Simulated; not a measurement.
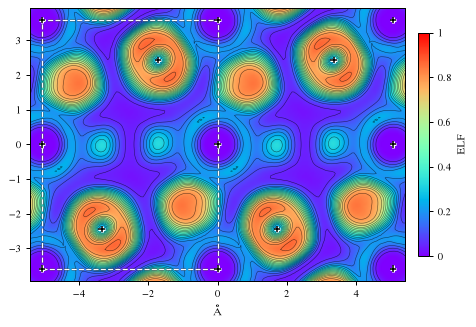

The electron localisation function on a plane through atoms (crosses mark nuclei in the plane).

Level of theory: Kohn-Sham DFT of a periodic cell, LDA, built-in PAW.

Candidates:
A. SnO2, a = 5.07 Å, b = 5.07 Å, c = 5.07 Å, α = 90.00°, β = 90.00°, γ = 90.00°. Space group Pa-3; a cell that goes back to a database of computed crystals (as listed there, or changed since), not necessarily the ambient phase.
B. W, a = 3.98 Å, b = 3.98 Å, c = 3.98 Å, α = 90.00°, β = 90.00°, γ = 90.00°. Space group Fm-3m.
C. HfC, a = 4.65 Å, b = 4.65 Å, c = 4.65 Å, α = 90.00°, β = 90.00°, γ = 90.00°. Space group Fm-3m; computed pressure about −12 GPa in this cell.

Which system is this?

Candidate A: SnO2 on the (110) plane of the conventional cell, which holds Sn and O. Sn–O (2.07 Å): the ELF peaks at about 0.80 in the valence shell of O, 0.6 Å from its nucleus, and is about 0.25 at the midpoint; no localised pair shows between them.

Cost: 3 timed runs behind this needed 1.4 to 23 s of wall time each, on 2 to 4 threads of Arm Neoverse V1 or Intel Xeon Platinum 8375C (Ice Lake). The hosts were shared with other jobs. The program was a development build.
